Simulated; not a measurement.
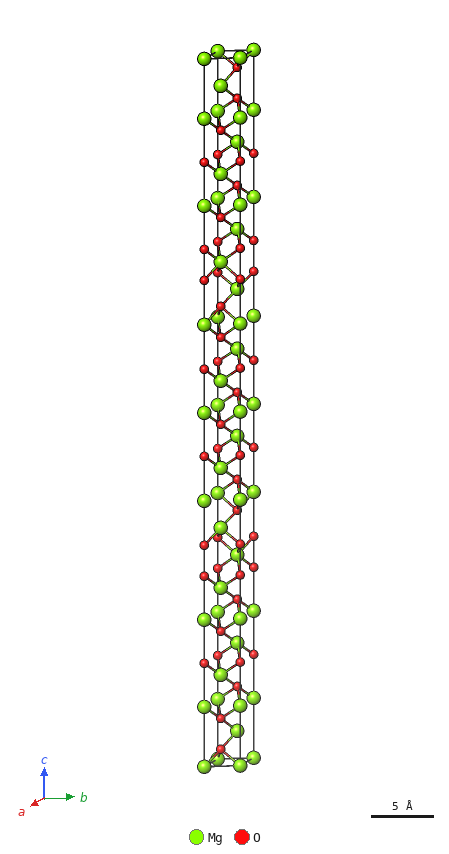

The image is a ball-and-stick drawing of a crystal, viewed slightly off an axis. The frame is the conventional unit cell; atoms at its boundary are shown with their periodic copies.

MgO, space group R-3m (No. 166), a = 2.961 Å, b = 2.961 Å, c = 59.240 Å, α = 90.00°, β = 90.00°, γ = 120.00°. The starting point was a structure listed in the Materials Project. Earlier steps of the study, as a rule a relaxation of our own, may have changed the cell and positions, so they can lie some per cent off the listed ones. It was the input of a calculation with the program.

This one geometry was computed with an electronic-structure code (DFT, plane waves, PAW) at four levels of theory: r2SCAN, PBE0, PBE and HSE06. It was relaxed beforehand with r2SCAN.

**Which level gives the highest pressure at this volume, and what does that say about its equilibrium volume?**

Highest: PBE (5.5 GPa), which points to the largest equilibrium volume. Lowest, with the smallest volume: r2SCAN (0.0 GPa), PBE0 (-0.3 GPa) and HSE06 (-0.4 GPa). Levels within 0.5 GPa of each other can't be told apart.

**How does the band gap change with the level of theory?**

PBE: a gap of 4.17 eV, indirect; r2SCAN: a gap of 4.99 eV, indirect; HSE06: a gap of 5.84 eV, indirect; PBE0: a gap of 6.57 eV, indirect.

**Collect the results in a table.**

| level | cutoff (eV) | k-mesh of the run's cell | gap (eV) | pressure (GPa) |
| --- | --- | --- | --- | --- |
| r2SCAN | 500 | 10×10×10 | 4.99 | 0.0 |
| PBE0 | 420 | 6×6×6 | 6.57 | -0.3 |
| PBE | 420 | 10×10×10 | 4.17 | 5.5 |
| HSE06 | 420 | 6×6×6 | 5.84 | -0.4 |

Gaps are taken on the k-mesh, the band path or extra points of each run.

Wall time of the runs with 16 atoms in the input: r2SCAN single point, 6.5 s; PBE band structure, 7.4 s; PBE0 single point, 3.2 min; HSE06 single point, 3.4 min. They ran on one NVIDIA H100 GPU, with 2 threads of AMD EPYC 7R13 (Zen 3). Each time covers all that its run computed. The hosts were shared with other jobs. The program was a development build.
